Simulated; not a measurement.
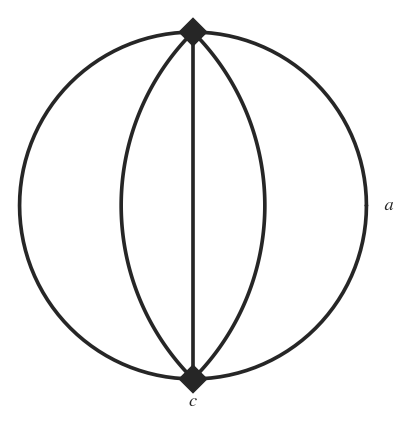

Stereographic projection: heavy lines are mirror planes (a heavy rim: a mirror in the plane of the page); lens, triangle, square and hexagon are 2-, 3-, 4- and 6-fold axes, a lens in an open square is −4, a triangle in an open hexagon −6; thin dashed diameters join the ends of axes that lie in the page; a small open circle marks inversion. The b axis points at the viewer. Computed from the symmetry operations of a computed or model structure of composition KNbO3.

Question: Identify the point group and its elements.

Answer: 4mm (C4v), order 8, tetragonal system: one fourfold axis, four mirror planes.

Question: Can such a crystal be piezoelectric, pyroelectric or chiral?

Answer: It is not centrosymmetric; polar, so pyroelectricity and piezoelectricity are allowed; it is not chiral.

The LDA single point behind this (5 atoms in its input) took 9.7 s on one thread (processor not recorded). The program was a development build.
